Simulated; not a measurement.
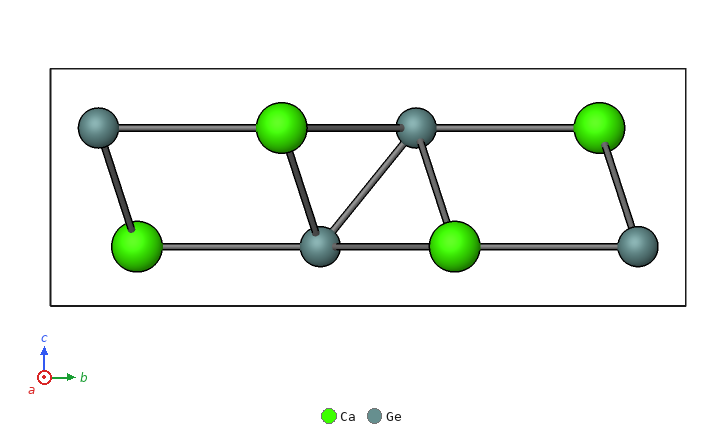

The structure above is drawn in ball-and-stick style and viewed along the a axis. The conventional unit cell is outlined; an atom on or near a face, edge or corner is repeated at each equivalent position.

The box has a = 4.56 Å, b = 10.77 Å, c = 4.02 Å, α = 90.00°, β = 90.00°, γ = 90.00°.

The composition is CaGe.

To which lattice type does it belong?

Answer. Base-centred orthorhombic.

Is the bonded network molecular, chain-like, layered or three-dimensional?

Answer. With all bonds counted the structure is a three-dimensional framework. Leaving out the bonds to Ca, what remains is Ge chains along [001].

The initial geometry was a structure listed in the Materials Project. Earlier steps of the study may have refined or changed the cell and positions. The program was used for an electronic-structure calculation on it.

Timing: the run behind this (4 atoms in its input) took 2 min of wall time on one thread (processor not recorded). Command: `dft run input.yaml --threads 1 --pin off --max-ram 4096MiB --backend cpu --events-out ev --progress --plain --runs-dir out`. The program was a development build.
